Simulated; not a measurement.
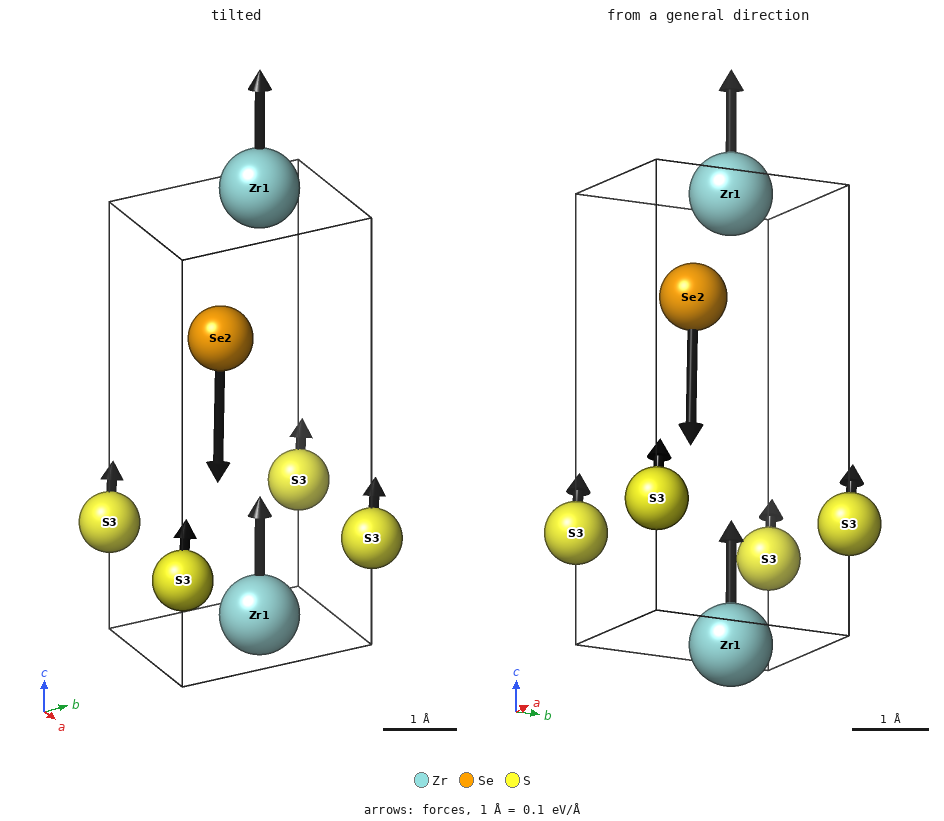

View slightly off an axis and from a general direction, drawn as a spheres-only model. Lines trace the edges of the cell (the run's own, in a reduced setting). The arrows are the computed forces on the atoms.

System: ZrSeS. Computational set-up: DFT, PBE, plane waves, PAW, a plane-wave cutoff of 420 eV, k-points about 0.26 Å⁻¹ apart, Fermi-Dirac smearing of 0.02 eV, no spin polarisation.

Do the forces show a relaxed structure?

Answer. No. The atoms still feel forces of up to about 0.16 eV/Å, above a usual threshold of 0.01 to 0.03 eV/Å.

Identify the atom with the maximum force.

Answer. Se2, about 0.16 eV/Å.

State the average force for each kind of atom.

Answer. Mean magnitudes: about Zr 0.11 eV/Å, Se 0.16 eV/Å, S 0.045 eV/Å.

The initial geometry was a structure listed in the Materials Project. The cell was then strained or its atoms displaced on purpose. It was the input of a calculation with the program.

The PBE single point behind this (3 atoms in its input) needed 2.6 s (wall time) on 4 threads of AMD EPYC 9R45 (Zen 5), with a peak memory of 0.64 GiB. The host was shared, and the program was a development build.
